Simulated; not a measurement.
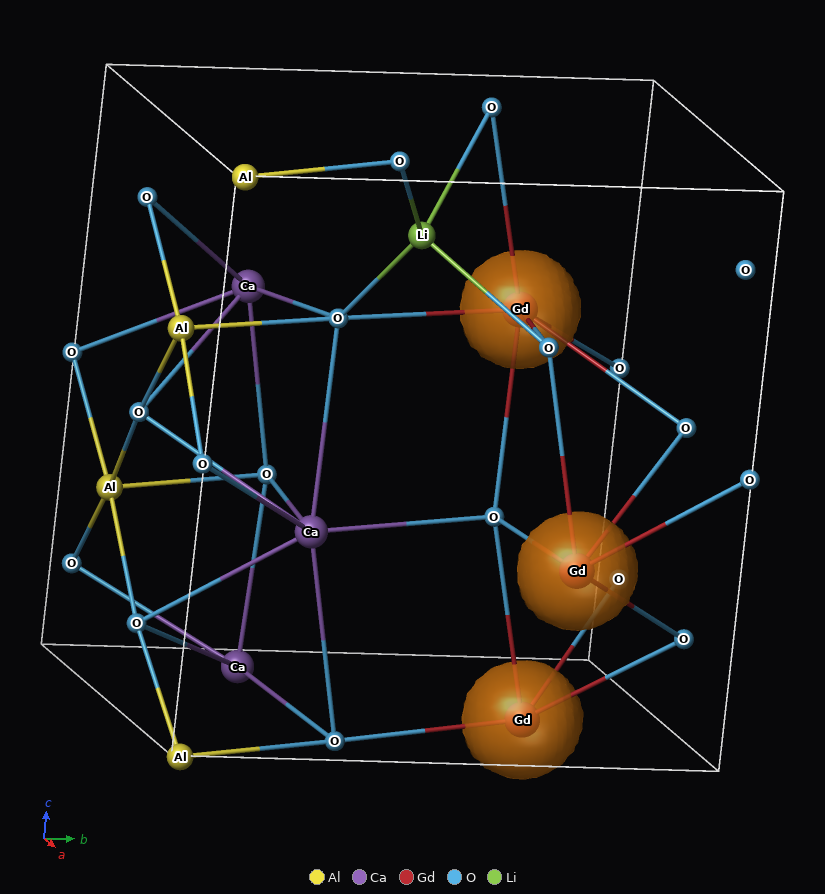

LiCa3Gd3Al3O12 (cell with a defect). Isosurfaces of the magnetisation density (up minus down) at +1 (orange) and −1 e/Å³ (purple), seen slightly off an axis. Sticks mark near contacts.

The SCF solution may not be the lowest one; Hubbard U of 6 eV on Gd f only; spin-polarised.

Computed with DFT PBE+U, scalar-relativistic, plane waves, PAW.

In a PAW calculation such maps are meaningful between the atoms, not at the nuclei.

Q: Where is the spin, and how is it ordered?

A: The largest spin moments sit on Gd: +6.9 μB (×3) in one cell of 22 atoms: parallel moments (a ferromagnetic arrangement) in this solution. The cell of the calculation (22 atoms) carries 21.2 μB of net spin moment. Only one sign reaches the isovalue.

Cost: the PBE+U relaxation behind this (22 atoms in its input) took 2 min (wall time) on 8 threads of AMD EPYC 7R43 (Zen 3), with a peak memory of 2.2 GiB. The host was shared, so the time is rough. The program was a development build.
